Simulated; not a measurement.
# HgSe (Fm-3m): convergence with k mesh

Aim: find how far k mesh must go before the results for HgSe settle, at PBE. This setting moves, with any that are tied to it; all else stays.

Program: an electronic-structure code. These are calculated values, not measurements. Logs are shortened: lines on timing, memory, paths and dates and some standing lists are left out, and cuts for length are marked.

## 1. The crystal as given

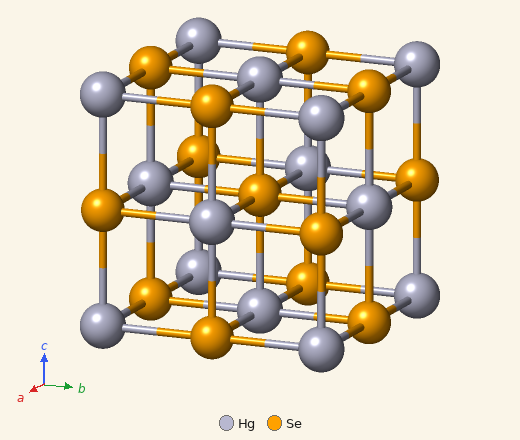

The structure, seen slightly off an axis (mercury light grey, selenium orange).

Measurements of this composition are mostly on another form, of space group No. 216.

## 2. With k mesh 3 × 3 × 3

Contents of input.yaml:

```yaml
crystal:
  lattice:
    - [0.0, 2.904612, 2.904612]
    - [2.904612, 0.0, 2.904612]
    - [2.904612, 2.904612, 0.0]
  atoms:
    - { symbol: Hg, position: [0.0, 0.0, 0.0] }
    - { symbol: Se, position: [0.5, 0.5, 0.5] }
hamiltonian:
  xc: pbe
  pseudopotentials: { kind: paw, level: accurate }
kpoints:
  mp_grid: { grid: [3, 3, 3] }
scf:
  occupations: { method: fermi_dirac, width: 0.05 }
output:
  forces: true
  stress: true
  eigenvalues: true
```

Potentials or basis: built-in PAW earlier set.

Started as:

```
$ dft run input.yaml --threads 2 --pin off --max-ram 5632MiB --backend cpu --events-out ev --progress --plain --runs-dir out
```

Wall time 1.2 s (2 threads of Arm Neoverse V1, shared host); peak memory 0.4 GiB.

What came out:

```
Free energy            : -19316.4787 eV
Pressure               : 1.9 GPa
Band gap on the k mesh : none (metal or under the smearing width)
```

## 3. With k mesh 4 × 4 × 4

input.yaml: that of step 2 with these lines changed.

```diff
@@ -12,3 +12,3 @@
 kpoints:
-  mp_grid: { grid: [3, 3, 3] }
+  mp_grid: { grid: [4, 4, 4] }
 scf:
```

Potentials or basis: built-in PAW earlier set.

Started as:

```
$ dft run input.yaml --threads 2 --pin off --max-ram 5632MiB --backend cpu --events-out ev --progress --plain --runs-dir out
```

It took 1.6 s on 2 threads of Arm Neoverse V1, shared host; peak memory 0.42 GiB.

What came out:

```
Free energy            : -19316.8662 eV
Pressure               : 0.4 GPa
Band gap on the k mesh : none (metal or under the smearing width)
```

## 4. With k mesh 5 × 5 × 5

input.yaml: that of step 3 with these lines changed.

```diff
@@ -12,3 +12,3 @@
 kpoints:
-  mp_grid: { grid: [4, 4, 4] }
+  mp_grid: { grid: [5, 5, 5] }
 scf:
```

Started as:

```
$ dft run input.yaml --threads 2 --pin off --max-ram 5632MiB --backend cpu --events-out ev --progress --plain --runs-dir out
```

Wall time 1.7 s (2 threads of Arm Neoverse V1, shared host); peak memory 0.43 GiB.

What came out:

| Property | Result |
| --- | --- |
| Free energy | -19316.9184 eV |
| Pressure | -0.3 GPa |
| Band gap on the k mesh | none (metal or under the smearing width) |

## 5. With k mesh 6 × 6 × 6

input.yaml: that of step 4 with these lines changed.

```diff
@@ -12,3 +12,3 @@
 kpoints:
-  mp_grid: { grid: [5, 5, 5] }
+  mp_grid: { grid: [6, 6, 6] }
 scf:
```

Started as:

```
$ dft run input.yaml --threads 2 --pin off --max-ram 5632MiB --backend cpu --events-out ev --progress --plain --runs-dir out
```

It took 2.2 s on 2 threads of Arm Neoverse V1, shared host; peak memory 0.45 GiB.

Results:

* Free energy: -19316.9060 eV
* Pressure: -0.6 GPa
* Band gap on the k mesh: none (metal or under the smearing width)

## 6. With k mesh 7 × 7 × 7

input.yaml: that of step 5 with these lines changed.

```diff
@@ -12,3 +12,3 @@
 kpoints:
-  mp_grid: { grid: [6, 6, 6] }
+  mp_grid: { grid: [7, 7, 7] }
 scf:
```

Potentials or basis: built-in PAW earlier set.

Started as:

```
$ dft run input.yaml --threads 2 --pin off --max-ram 5632MiB --backend cpu --events-out ev --progress --plain --runs-dir out
```

It took 2.5 s on 2 threads of Arm Neoverse V1, shared host; peak memory 0.46 GiB.

The run converged. Its results:

| Property | Result |
| --- | --- |
| Free energy | -19316.9179 eV |
| Pressure | -0.4 GPa |
| Band gap on the k mesh | none (metal or under the smearing width) |

## 7. With k mesh 9 × 9 × 9

input.yaml: that of step 6 with these lines changed.

```diff
@@ -12,3 +12,3 @@
 kpoints:
-  mp_grid: { grid: [7, 7, 7] }
+  mp_grid: { grid: [9, 9, 9] }
 scf:
```

Started as:

```
$ dft run input.yaml --threads 2 --pin off --max-ram 5632MiB --backend cpu --events-out ev --progress --plain --runs-dir out
```

Run time: 3.7 s. Hardware: 2 threads of Arm Neoverse V1, shared host; peak memory 0.48 GiB.

It converged, with:

| Property | Result |
| --- | --- |
| Free energy | -19316.9249 eV |
| Pressure | -0.5 GPa |
| Band gap on the k mesh | none (metal or under the smearing width) |

## 8. With k mesh 11 × 11 × 11

input.yaml: that of step 7 with these lines changed.

```diff
@@ -12,3 +12,3 @@
 kpoints:
-  mp_grid: { grid: [9, 9, 9] }
+  mp_grid: { grid: [11, 11, 11] }
 scf:
```

Started as:

```
$ dft run input.yaml --threads 2 --pin off --max-ram 5632MiB --backend cpu --events-out ev --progress --plain --runs-dir out
```

Run time: 5.5 s. Hardware: 2 threads of Arm Neoverse V1, shared host; peak memory 0.53 GiB.

The run converged. Its results:

```
Free energy            : -19316.9211 eV
Pressure               : -0.4 GPa
Band gap on the k mesh : none (metal or under the smearing width)
```

## 9. With k mesh 13 × 13 × 13

input.yaml: that of step 8 with these lines changed.

```diff
@@ -12,3 +12,3 @@
 kpoints:
-  mp_grid: { grid: [11, 11, 11] }
+  mp_grid: { grid: [13, 13, 13] }
 scf:
```

Potentials or basis: built-in PAW earlier set.

Started as:

```
$ dft run input.yaml --threads 2 --pin off --max-ram 5632MiB --backend cpu --events-out ev --progress --plain --runs-dir out
```

Log:

```text
Warning: RAYON_NUM_THREADS=2 ignored (pool sized by the plan → 2); use --threads N
Engine: dft, aarch64-unknown-linux-gnu
Pseudopotentials: kind: paw, level: accurate
Pseudopotential: Hg, paw, valence charge 20, recommended cutoff 1000 eV (high), Hg.paw
Pseudopotential: Se, paw, valence charge 16, recommended cutoff 580 eV (normal), Se.paw#accurate
Functional definition: PBE
  parameter kappa = 0.804
  parameter beta = 0.06672455060314922
  exchange = pbe_x(kappa = kappa, mu = beta*pi^2/3)
  correlation = pbe_c(beta = beta)
Crystal: 2 atoms, lattice volume = 49.011 Å³
Basis set: ecut = 1000 eV, 3527 PW (Γ), exchange–correlation on 90×90×90 points (8 copies of the dense FFT grid, shifted against one another)
Bands: 22, of which v1, the nominal top of the filled ones, is band 18 counted from 1 (17 counted from 0)
Symmetry: 48 space group operations
Space group: Fm-3m (ITA 225), of the structure as read, at distance tolerance 3.7e-5 Å
k-points: 84 of 2197
Non-local potential: Hg, projectors of the file, l = 0: 2, l = 1: 2, l = 2: 2, l = 3: 1
Non-local potential: Se, projectors of the file, l = 0: 3, l = 1: 3, l = 2: 3, l = 3: 2, l = 4: 1
PAW form: soft (Blöchl's): semilocal exchange-correlation on the pseudo side does not see the compensation charge
PAW one-centre angular grid: Hg, 590 points (default); XC on 64 Gauss nodes
PAW one-centre angular grid: Se, 590 points (default); XC on 64 Gauss nodes
Initial density: superposition of atomic densities (chi_scale 0.1, normalization cell, long waves kept (reshape's long-wave potential 0.00 eV rms))
Initial wavefunctions: pseudopotential atomic-orbital guess
Functional: x = pbe(κ = 0.804, μ = 0.2195149727645171), c = pbe(β = 0.06672455060314922)
SCF iter   1: F=—  HF=-19317.138236 eV  |F-HF|=—  |Δ(HF+E_count)|=         —  Δρ=3.60e-2  dr2=5.84e-1  ethr=3.10e-3  ⟨swp⟩=5.1  Hψ=8379  notcnv=0
preconditioner: auto → LDOS  [metal: Δε(μ)=0.032 eV  Ē_g=11.247 eV  σ=0.050 eV  W_gap=0.16  n_scr=14 (ndim 8)  ℏωp=22.5 eV  f_vac=0.032  D(μ)=1.20/eV (n_scr^D=8)  β→1.0]
SCF iter   2: F=—  HF=-19316.931508 eV  |F-HF|=—  |Δ(HF+E_count)|=   2.07e-1  Δρ=1.24e-2  dr2=2.71e-2  ethr=1.62e-3  ⟨swp⟩=2.6  Hψ=4092  notcnv=0
SCF iter   3: F=—  HF=-19316.919331 eV  |F-HF|=—  |Δ(HF+E_count)|=   1.22e-2  Δρ=3.56e-3  dr2=6.21e-3  ethr=7.53e-5  ⟨swp⟩=2.0  Hψ=3776  notcnv=0
SCF iter   4: F=—  HF=-19316.917196 eV  |F-HF|=—  |Δ(HF+E_count)|=   2.14e-3  Δρ=1.42e-3  dr2=8.75e-4  ethr=1.73e-5  ⟨swp⟩=2.0  Hψ=3320  notcnv=0
SCF iter   5: F=—  HF=-19316.916927 eV  |F-HF|=—  |Δ(HF+E_count)|=   2.69e-4  Δρ=2.09e-4  dr2=2.20e-5  ethr=2.43e-6  ⟨swp⟩=3.0  Hψ=3386  notcnv=0
SCF iter   6: F=—  HF=-19316.917026 eV  |F-HF|=—  |Δ(HF+E_count)|=   9.89e-5  Δρ=2.65e-5  dr2=1.36e-7  ethr=6.11e-8  ⟨swp⟩=2.0  Hψ=3025  notcnv=0
SCF iter   7: F=-19316.917026 eV  HF=-19316.917026 eV  |F-HF|=4.16e-9  |Δ(HF+E_count)|=   2.61e-7  Δρ=3.41e-6  dr2=2.72e-9  ethr=2.78e-10  ⟨swp⟩=7.1  Hψ=9513  notcnv=0
SCF 1 converged in 7 iterations: F = -19316.917026 eV  dr2 = 2.72e-9
SCF converged after 7 iterations
Free energy (F): -19316.917026 eV
Harris-Foulkes:  -19316.917026 eV  (|F-HF|=4.16e-9)
Internal energy: -19316.907570 eV  (E = F + TS)
E sigma→0 (E₀):  -19316.912298 eV
Entropy (-TS):   -0.009457 eV (-4.728 meV/atom)
Fermi energy:    10.548875 eV
--- Per-component energies (eV) ---
  E_band       = -799.998460
  E_kinetic    = 1150.427563
  E_local      = -7561.069073  (includes V_loc(G=0)·N_el)
  E_nonlocal   = 1608.855084
  E_hartree    = 2391.709675
  E_xc         = -538.910473
  E_vxc        = -466.833525  (∫ρ·V_xc dr)
  E_paw        = -11775.903819  (= ΣΔE_a, less E_core_relax)
  E_vpaw       = -314.800055  (= ΣTr[D̂ρ^β], less what the cores' own moments, if any, meet on the grid)
  E_core_relax = -0.000007  (the energy of the cores' relaxation)
  E_aug_tail   = 0.000058  (compensation charges beyond the density's cutoff)
  E_ewald      = -4592.016578
  E_smearing   = -0.009457  (= −TS)
  E_closure    = -0.000000  (closes the sum)
  Σ components = -19316.917026   (vs F -19316.917026, Δ=0.00e0)
--- Forces (eV/Å), atoms counted from 1 ---
  atom   1  Hg    -0.00000000     0.00000000    -0.00000000
  atom   2  Se     0.00000000     0.00000000    -0.00000000
  max |Σ_I F_I| component: 1.43e-28 eV/Å
--- Stress (GPa, compression-positive) ---
       -0.406768      -0.000000       0.000000
       -0.000000      -0.406768       0.000000
       -0.000000       0.000000      -0.406768
  P = ⅓ Tr σ = -0.4068 GPa (-4.068 kbar)
--- Band table (eV; the first three rows and the last of 84) ---
  k-point 0: bands = ["-103.7484", "-52.1109", "-52.1109", "-52.1109", "-36.7712", "-36.7712", "-36.7706", "-36.7706", "-36.7706", "-2.6689", "4.2819", "4.2819", "4.3020", "4.3020", "4.3020", "9.1848", "9.6078", "9.6078", "9.6078", "19.7775", "19.7775", "19.7775"]
  k-point 1: bands = ["-103.7484", "-52.1110", "-52.1109", "-52.1109", "-36.7712", "-36.7712", "-36.7706", "-36.7706", "-36.7706", "-2.6255", "4.2543", "4.2543", "4.2925", "4.3134", "4.3134", "8.3599", "9.6679", "9.6679", "10.4510", "18.7257", "19.3591", "19.3591"]
  k-point 2: bands = ["-103.7484", "-52.1111", "-52.1109", "-52.1109", "-36.7712", "-36.7712", "-36.7705", "-36.7705", "-36.7705", "-2.5007", "4.1759", "4.1759", "4.2574", "4.3501", "4.3501", "7.4305", "9.8356", "9.8356", "11.4314", "17.4969", "18.4590", "18.4590"]
  k-point 83: bands = ["-103.7484", "-52.1115", "-52.1115", "-52.1113", "-36.7712", "-36.7711", "-36.7705", "-36.7704", "-36.7703", "-1.7507", "3.9919", "4.2451", "4.2869", "4.6199", "4.8707", "6.6122", "7.5805", "7.6708", "12.5069", "16.2282", "17.7206", "18.1428"]
```

Wall time 7.9 s (2 threads of Arm Neoverse V1, shared host); peak memory 0.6 GiB.

What came out:

| Property | Result |
| --- | --- |
| Free energy | -19316.9170 eV |
| Pressure | -0.4 GPa |
| Band gap on the k mesh | none (metal or under the smearing width) |

## 10. Summary

| k mesh | energy less the tightest run, at zero smearing (meV/atom) | pressure (GPa) | SCF cycles | CPU time (s) | peak memory (GiB) |
| --- | --- | --- | --- | --- | --- |
| 3 × 3 × 3 | 229.52 | 1.92 | 8 | 2 | 0.4 |
| 4 × 4 × 4 | 25.81 | 0.35 | 8 | 2.9 | 0.42 |
| 5 × 5 × 5 | 1.85 | -0.35 | 7 | 3 | 0.43 |
| 6 × 6 × 6 | 7.40 | -0.60 | 7 | 4 | 0.45 |
| 7 × 7 × 7 | 0.24 | -0.35 | 7 | 4.6 | 0.46 |
| 9 × 9 × 9 | -4.20 | -0.52 | 7 | 7 | 0.48 |
| 11 × 11 × 11 | -2.48 | -0.41 | 7 | 11 | 0.53 |
| 13 × 13 × 13 | 0.00 | -0.41 | 7 | 15 | 0.6 |

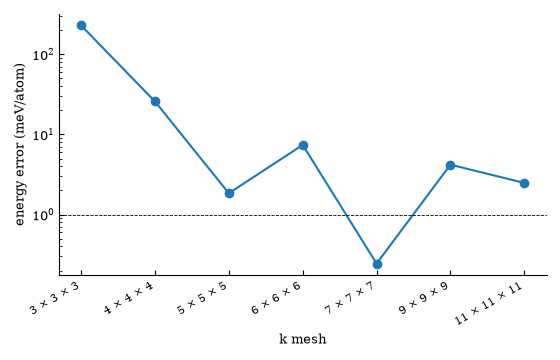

Size of the energy error against the tightest run, which is left out; errors under 0.01 meV/atom are drawn at 0.01, and the dashed line marks 1 meV/atom.

Against the tightest run, the pressure stays within 0.1 GPa from 11 × 11 × 11 on. Not settled before the last step: the energy (to 1 meV/atom). Meshes of other sizes hit other points, so gaps and Fermi surfaces needn't settle smoothly. The tightest run that finished is the yardstick and may itself not be fully converged.
